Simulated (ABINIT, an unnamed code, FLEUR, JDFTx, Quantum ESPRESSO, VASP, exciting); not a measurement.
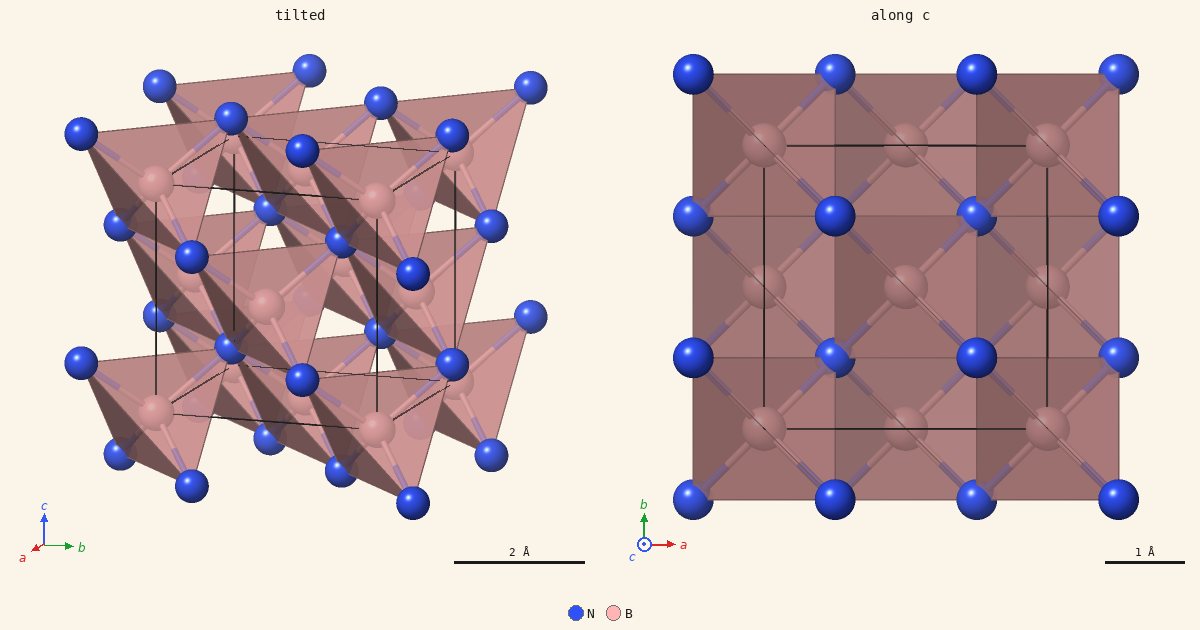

BN, zinc blende type, space group F-43m (No. 216), a = 3.626 Å, b = 3.626 Å, c = 3.626 Å, α = 90.00°, β = 90.00°, γ = 90.00°. View slightly off an axis and along the c axis, drawn as a polyhedral model. The parallelepiped is the conventional unit cell. A few atoms beyond the faces are included. The cell is a structure listed in the Materials Project.

One fixed geometry in nine programs or potential sets. Alike in all runs: functional PBE; k mesh 13 × 13 × 13 on the run's cell of 2 atoms; occupations fermi-dirac, width 0.05 eV; no spin polarisation; no spin-orbit coupling. A dash marks a pressure that wasn't computed or isn't reliable.

```tsv
program	gap (eV)	pressure (GPa)
Quantum ESPRESSO (SSSP 1.3 efficiency)	4.54	-1.8
FLEUR (all-electron)	4.53	-
unnamed-code LAPW (all-electron)	4.53	-0.4
unnamed code (unnamed-code PAW)	4.54	-0.4
VASP (PBE potentials, release 64 N, B)	4.52	-0.2
JDFTx (PseudoDojo 0.5 standard)	4.60	-0.8
ABINIT (JTH PAW PBE v2.0)	4.52	-0.4
exciting (all-electron)	4.54	-
JDFTx (PseudoDojo 0.5 standard with smoothed tails)	?	?
```

Estimate the row of JDFTx (PseudoDojo 0.5 standard with smoothed tails).

A gap of 4.60 eV and a pressure of -0.7 GPa. The other rows span 4.52 to 4.60 eV and -1.8 to -0.2 GPa.

Is this cell larger or smaller than the equilibrium cell of this functional?

Larger: all pressures given are negative (-1.8 to -0.2 GPa), so its volume would shrink, by the pressure over the bulk modulus to first order.

Gaps are the least found among the computed k-points; where the band edges lie elsewhere, the true gap is smaller, at times by an eV. Plane-wave pressures hold the error of each finite cutoff.

Notes on single rows: unnamed code (unnamed-code PAW): the pressure holds a Pulay correction of +1.1 GPa for the finite cutoff; JDFTx (PseudoDojo 0.5 standard): the empty levels aren't tightly converged.

Caveat: semilocal functionals give gaps below the measured ones.

Wall time of the runs with 2 atoms in the input: PBE single point in the unnamed code (2 runs), 0.84 to 11 s each on one thread. The hosts were shared, and the unnamed code was a development build. Quantum ESPRESSO was version 7.5.
